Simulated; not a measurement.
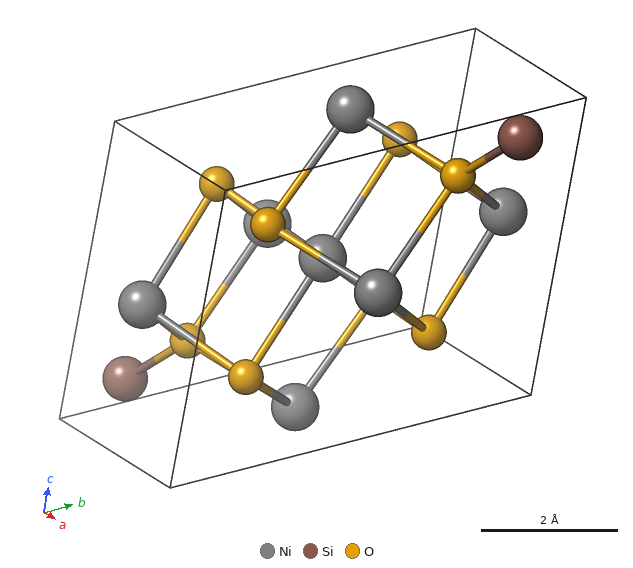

Ball-and-stick model, viewed slightly off an axis. Thin lines show the simulation cell, with boundary atoms drawn in all their periodic places.

```xyz
14
Lattice="0.0000 4.0791 4.0791 4.0791 0.0000 4.0791 4.0791 4.0791 0.0000" Properties=species:S:1:pos:R:3 pbc="T T T"
Ni    4.0785    4.0827    4.0807
Ni    4.0786    2.0431    2.0412
Ni    2.0391    2.0430    4.0807
Ni    6.1180    4.0825    6.1202
Si    1.0192    1.0233    1.0214
Si    7.1378    7.1419    7.1400
O     1.9850    1.9890    1.9871
O     6.1721    4.0286    4.0267
O     4.1326    4.1367    1.9872
O     4.0245    6.1762    4.0267
O     1.9850    4.1367    4.1347
O     6.1721    6.1762    6.1742
O     4.1326    1.9890    4.1347
O     4.0245    4.0286    6.1743
```

Level of theory and settings: DFT, PAW plane waves, PBE+U, plane waves to 420 eV, the zone sampled with 5×5×5 points, Fermi-Dirac smearing of 0.096 eV, U_eff = 5.40 eV on Ni d, collinear spins.

Q: Where do the moments sit, and how are they aligned?

A: In the lowest state found: ferromagnetic (within this cell). Site moments: 4 Ni +1.7 μB. The net spin moment of the whole cell is 8.0 μB, including what lies between the atoms and on sites without an arrow.

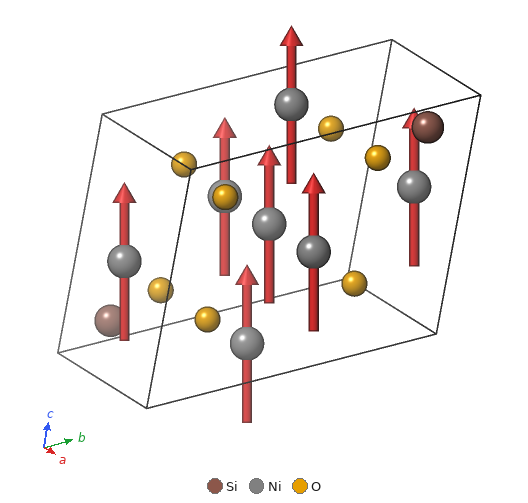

Arrows are the site magnetic moments above 0.25 μB (those induced on non-metal atoms are left out); longer means larger, and red and blue are up and down (without spin-orbit coupling the axis itself is arbitrary).

The starting point was a structure as deposited in the Crystallography Open Database, scaled to 96.2 % of the listed volume. What is shown is the relaxed result from the program, DFT, PAW plane waves, PBE+U.

Cost: the run behind this (14 atoms in its input) took 15 min of wall time on 2 threads (processor not recorded). Command: `dft run input.yaml --threads 2 --pin off --max-ram 4096MiB --backend cpu --events-out ev --progress --plain --runs-dir out`. The program was a development build.
